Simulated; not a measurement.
Structure data:

```yaml
crystal:
  lattice:
    - [3.14258, 0.00000, 0.00000]
    - [0.00000, 4.42321, 0.00000]
    - [0.00000, 0.00000, 24.42774]
  atoms:
    - { symbol: Ga, position: [0.00000, 0.96087, 0.31538] }
    - { symbol: N, position: [0.50000, 0.75094, 0.30738] }
    - { symbol: Al, position: [0.50000, 0.50465, 0.36970] }
    - { symbol: N, position: [0.00000, 0.26983, 0.37089] }
    - { symbol: Ga, position: [0.00000, 0.00398, 0.43609] }
    - { symbol: N, position: [0.50000, 0.74370, 0.43564] }
    - { symbol: Al, position: [0.50000, 0.50589, 0.50000] }
    - { symbol: N, position: [0.00000, 0.26583, 0.50000] }
    - { symbol: Ga, position: [0.00000, 0.00398, 0.56391] }
    - { symbol: N, position: [0.50000, 0.74370, 0.56436] }
    - { symbol: Al, position: [0.50000, 0.50465, 0.63030] }
    - { symbol: N, position: [0.00000, 0.26983, 0.62911] }
    - { symbol: Ga, position: [0.00000, 0.96087, 0.68462] }
    - { symbol: N, position: [0.50000, 0.75094, 0.69262] }
```

Q: Characterise the structure given above.

A: Formula: Al₃Ga₄N₇. Counting shared atoms by their share gives 3 Al, 4 Ga, 7 N, or 14 atoms. Al is linked to four N in a tetrahedral arrangement at 1.87 to 1.93 Å. Ga takes two kinds of site: two a cell with three N at 1.84 to 1.93 Å; two a cell with four N in a tetrahedral arrangement at 1.94 to 1.98 Å. The coordination, counted out to bonding distance, is N 3 to 4 (mean 3.7). The contacts within bonding distance build Al3Ga4N7 layers parallel to (001).

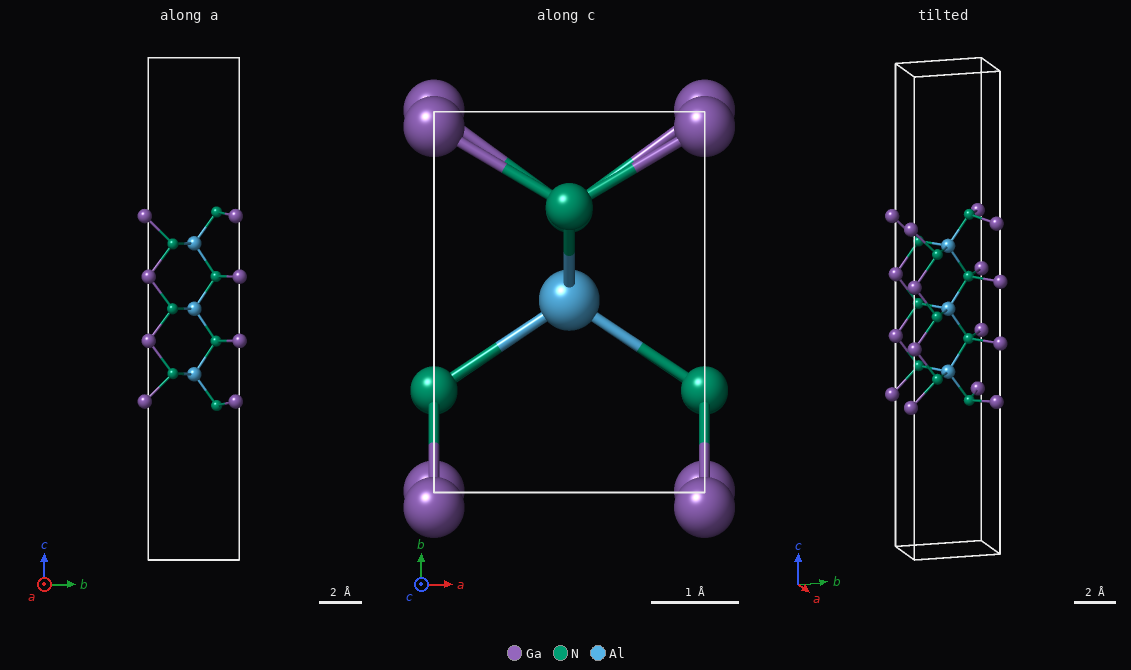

Ball-and-stick model, viewed along the a axis, along the c axis and slightly off an axis. Thin lines show the simulation cell, with boundary atoms drawn in all their periodic places. Colours: aluminium blue, gallium purple, nitrogen teal.

The cell started as a structure based on an entry of the Materials Project, from which, or from its relaxed cell, a slab was cut. The atoms were relaxed in a fixed cell with the program, DFT PBEsol, scalar-relativistic, plane waves, PAW.

Cost: the PBEsol relaxation behind this (14 atoms in its input) needed 1.7 min of wall time on one thread of AMD EPYC 9R45 (Zen 5), with a peak memory of 0.75 GiB. Command: `dft run input.yaml --threads 1 --pin off --max-ram 2560MiB --backend cpu --events-out ev --progress --plain --runs-dir out`. The host was shared, and the program was a development build.
